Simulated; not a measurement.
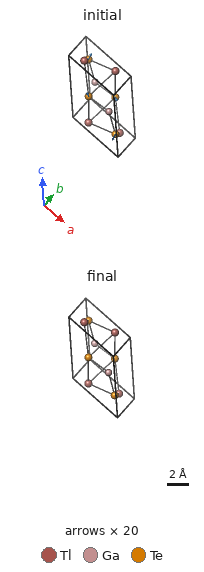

The structure of crystalline TlGaTe$_{2}$ (set up in I4/mcm) before (top) and after (bottom) a relaxation, at one scale. The blue arrows give the displacements (the part carried along by the change of the cell is left out), 20 times their true length.

A ball-and-stick model of the cell of the calculation, seen slightly off an axis.

Level of theory: DFT PBEsol, scalar-relativistic, plane waves, PAW; settings changed.

Input file:
```yaml
crystal:
  lattice:
    - [-4.2145, 4.2145, 3.4325]
    - [4.2145, -4.2145, 3.4325]
    - [4.2145, 4.2145, -3.4325]
  atoms:
    - { symbol: Tl, position: [0.75, 0.75, 0.0] }
    - { symbol: Tl, position: [0.25, 0.25, 0.0] }
    - { symbol: Ga, position: [0.25, 0.75, 0.5] }
    - { symbol: Ga, position: [0.75, 0.25, 0.5] }
    - { symbol: Te, position: [0.17, 0.67, 0.84] }
    - { symbol: Te, position: [0.67, 0.83, 0.5] }
    - { symbol: Te, position: [0.83, 0.33, 0.16] }
    - { symbol: Te, position: [0.33, 0.17, 0.5] }
basis:
  ecutwfc: 420
kpoints:
  mp_grid: { grid: [8, 8, 8] }
hamiltonian:
  xc: pbesol
scf:
  occupations: { method: gaussian, width: 0.02 }
  convergence: { dr2_threshold: 1.0e-11 }
output:
  forces: true
  eigenvalues: true
  stress: true
relax:
  adjacent_minimum: "off"
  f_tol: 0.005
  max_steps: 80
  cell: { stress_tol: 0.05 }
```

Launched with:
```bash
dft run input.yaml --threads 4 --pin off --max-ram 9216MiB --backend cpu --events-out ev --progress --plain --runs-dir out
```

Describe what moved and what it gained.

Over 3 accepted moves (4 points after the start) the energy falls by 26.8 meV per cell of the calculation. Largest force component: 0.054 eV/Å at the start, 0.0022 eV/Å at the end. The pressure goes from −0.75 to 0.00 GPa. The SCF was repeated once at an unchanged geometry on a basis and grid sized afresh for the cell, which shifted the energy by 1.6 meV per cell of the calculation at most. The largest moves relative to the cell, 0.038 Å, are those of Te5, Te6, Te7 and Te8. Te8 goes along [−1 1 0]. Tl and Ga stay in place. The drawn cell changes as follows: a = b = c 6.878 → 6.805 Å (−1.1 %), α 104.4° → 104.3°, β 104.4° → 104.3°, γ 120.1° → 120.4°; the volume changes by −3.3 %. Some distances before and after: Tl1–Te5 3.569 → 3.521 Å. The space group stays I4/mcm (No. 140). The run took 74 s on 4 threads of Arm Neoverse V2 (shared host), peak memory 1.2 GiB.
